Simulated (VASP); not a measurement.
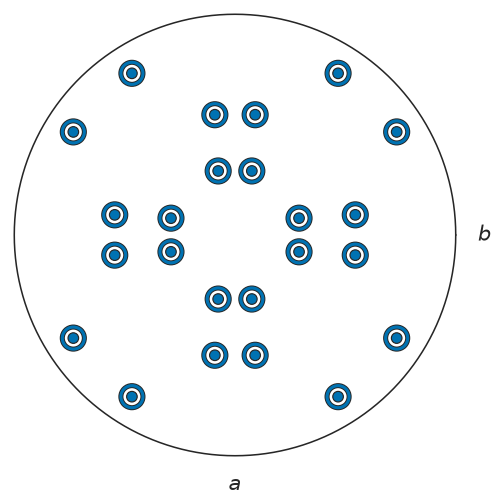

Stereographic projection: filled dots lie in the upper hemisphere, open rings in the lower. The c axis points at the viewer. The poles are all faces of one general form. Computed from the symmetry operations of a computed or model structure of composition In2Au.

Identify the point group and its elements.

Answer. m-3m (Oh), order 48, cubic system: three fourfold axes, four threefold axes, six twofold axes, nine mirror planes, an inversion centre.

Which physical properties does it allow?

Answer. It is centrosymmetric, so neither piezoelectric nor pyroelectric; it is not chiral.

The PBE cell relaxation behind this (3 atoms in its input) took 79 s of wall time on one MPI rank of AMD EPYC 9R45 (Zen 5). The command was `mpirun -np 1 vasp_std > vasp.out`. The host was shared with other jobs.
